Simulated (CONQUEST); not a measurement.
**Energy of InP along an even scaling of the cell**

System: InP (8 atoms in the cell).
Method: Kohn-Sham DFT of a periodic cell, PBEsol, PseudoDojo NC PBEsol, no spin polarisation (CONQUEST 1.3).

The 7 runs differ only in the geometry, by an even scaling of the cell at fixed fractional positions. The structure derives from a Materials Project entry.

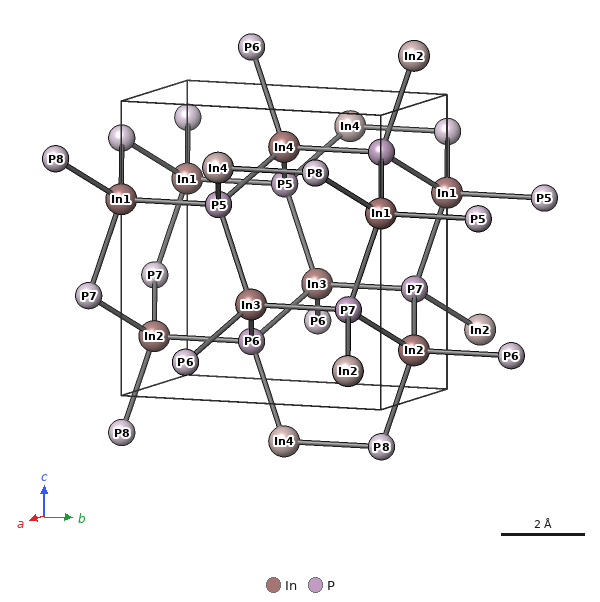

Figure 1. The structure of run 4 (ball-and-stick view of the cell of the calculation, seen slightly off an axis; neighbours outside the cell are drawn fainter; atoms are numbered from 1 in the order of the input). An atom can appear more than once, as a periodic image.

**Input of run 4**
```
IO.Title InP
IO.Coordinates coords.dat
IO.FractionalAtomicCoords T
IO.Iprint 2
IO.Iprint_init 1
General.NumberOfSpecies 2
General.PseudopotentialType hamann
AtomMove.TypeOfRun static
AtomMove.FullStress T
Grid.PointsAlongX 40
Grid.PointsAlongY 64
Grid.PointsAlongZ 72
DM.SolutionMethod diagon
Diag.MPMesh T
Diag.GammaCentred T
Diag.MPMeshX 7
Diag.MPMeshY 4
Diag.MPMeshZ 4
Diag.kT 0.00183747
minE.SCTolerance 1e-6
SC.MaxIters 100
IO.AtomChargeOutput T
%block ChemicalSpeciesLabel
1 114.820 In
2 30.970 P
%endblock
```

Command:
```bash
OMP_NUM_THREADS=1 Conquest
```

Lattice vectors (Å) and fractional positions of run 4:
```
   4.168111    0.000000    0.000000
   0.000000    6.839990    0.000000
   0.000000    0.000000    7.219379
In  0.000000  0.000196  0.666667
In  0.500000  0.000196  0.166667
In  0.000000  0.500196  0.333333
In  0.500000  0.500196  0.833333
P   0.000000  0.374805  0.666667
P   0.500000  0.374805  0.166667
P   0.000000  0.874805  0.333333
P   0.500000  0.874805  0.833333
```

Run 5 has the same physical settings and fractional positions; its lattice vectors (Å) are:
```
   4.195715    0.000000    0.000000
   0.000000    6.885289    0.000000
   0.000000    0.000000    7.267191
```

**Results, with one run withheld**

```tsv
run	volume per atom (Å³)	free energy per atom, from the lowest run given (meV)	pressure (GPa)	gap on the mesh (eV)
1	24.184	18.75	4.40	0.99
2	24.699	7.43	2.67	0.85
3	25.213	1.33	1.13	0.73
4	25.728	0.00	−0.29	0.60
5	26.242	?	?	?
6	26.757	9.85	−2.65	0.37
7	27.272	19.90	−3.63	0.26
```

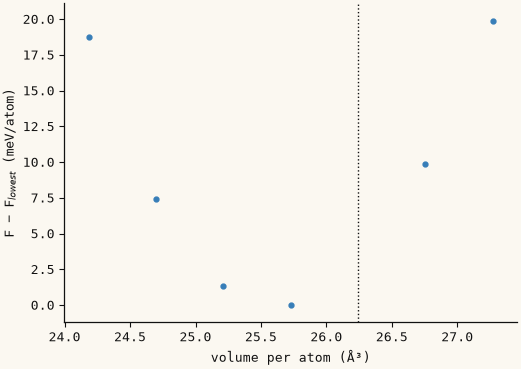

Figure 2. Free energy per atom of the runs given; the dotted line marks run 5.

Fit the runs given and predict run 5.

A cubic polynomial in V^(−2/3) (the Birch–Murnaghan form), fitted to the 6 runs given, misses them by at most 0.06 meV per atom. With x = V^(−2/3) − 0.11511 Å⁻², it reads F = −0.040489 + 61.908 x + 9.1602e+05 x² + 2.8952e+06 x³ (meV per atom). At run 5 it gives 3.03 meV per atom, and the run itself gives 3.00. The slope of the fit gives a pressure −dF/dV of −1.54 GPa there, and the run prints −1.56 GPa. The fit has its minimum at 25.617 Å³ per atom, where V d²F/dV² gives 67.4 GPa. Cell shape and fractional positions are held, so this is the stiffness under even scaling; the relaxed bulk modulus wasn't computed. The gap on the mesh goes, without turning, from 0.99 eV in run 1 to 0.26 eV in run 7; run 5 has 0.48 eV. These are gaps of this functional on this mesh, which can miss the band edges; they aren't the measured gap.

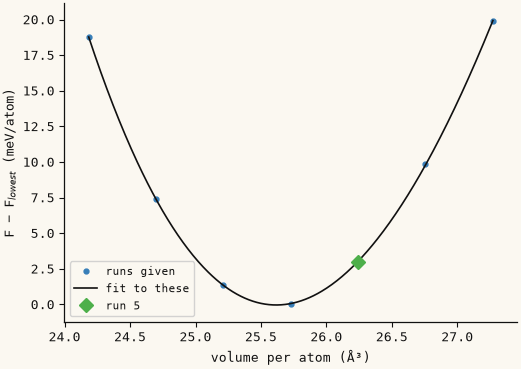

Figure 3. The fit and the withheld run.

**Some lines of the output (run 5)**
```
[...]
          DFT Total Energy                 :      -292.792695713251419 Ha
          Free Energy (E-TS)               :      -292.871957758848339 Ha
          DFT Total Energy                 :      -292.867768757805266 Ha
          Free Energy (E-TS)               :      -292.869896363147802 Ha
          DFT Total Energy                 :      -292.869656276841738 Ha
          Free Energy (E-TS)               :      -292.869698454552861 Ha
          DFT Total Energy                 :      -292.869686897380518 Ha
          Free Energy (E-TS)               :      -292.869694404993254 Ha
          DFT Total Energy                 :      -292.869689567849264 Ha
          Free Energy (E-TS)               :      -292.869694250050088 Ha
          DFT Total Energy                 :      -292.869689425828028 Ha
      | Free Energy as E-TS      =      -292.869694250050088 Ha
      |* DFT total energy        =      -292.869689425828028 Ha
    force: Average pressure:     -1.55740850 GPa
```

Notes: With a small basis of atomic orbitals these values can differ much from converged plane-wave results.

Run times: 7 timed runs behind this (PBEsol equation of state) needed 3.1 to 3.9 min of wall time each (median 3.3 min), on one thread of Intel Xeon at 2.5 GHz (Skylake/Cascade Lake). The hosts were shared with other jobs.
